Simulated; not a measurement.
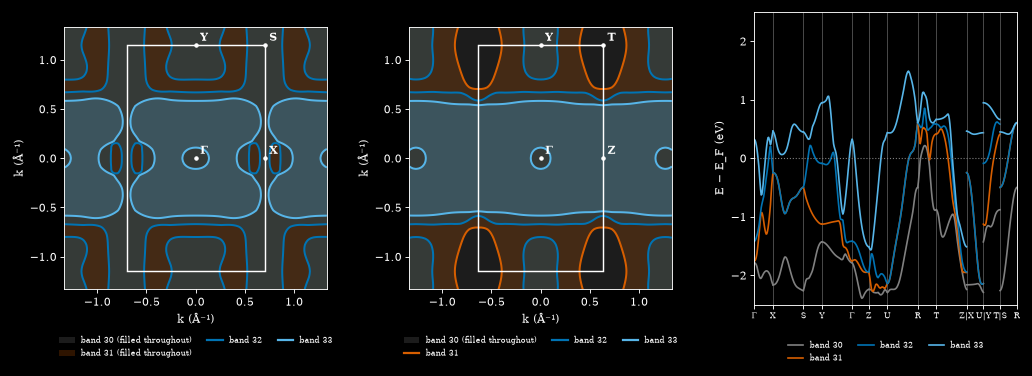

MoPt (space group Pmma, No. 51): cuts through the Fermi surface in the plane through Γ, X and Y and the plane through Γ, Z and Y, filled states shaded, and the bands that cross the Fermi level.

These are results of an electronic-structure code, DFT PBE, scalar-relativistic, plane waves, PAW; levels and slopes on a dense k mesh at the converged density, not measurements. No spin polarisation. Mesh 16×26×14, interpolated with the band slopes. Unrelaxed database geometry (residual pressure 4 GPa). The cell comes from a database of computed structures, not from a measurement.

> For each band, read its level at the labelled points (eV from the Fermi level).

```tsv
band	Γ	X	Z	U	Y	S
band 30	−1.79	−2.16	−2.24	−2.29	−1.43	−2.26
band 31	−1.76	−0.25	−1.95	−2.14	−1.13	−0.50
band 32	−1.42	−0.25	−1.94	−2.14	−0.09	−0.50
band 33	+0.32	+0.46	−1.51	+0.44	+0.95	+0.45
```

Negative values are filled states.

Spin-orbit coupling is left out; with Mo and Pt it can split, shift or remove sheets.

Cost: the run behind this (4 atoms in its input) took 3.6 min of wall time on one thread of Arm Neoverse N1, with a peak memory of 1.1 GiB. Command: `dft run input.yaml --threads 1 --pin off --max-ram 3072MiB --backend cpu --events-out ev --progress --plain --runs-dir out`. The host was shared, and the program was a development build.
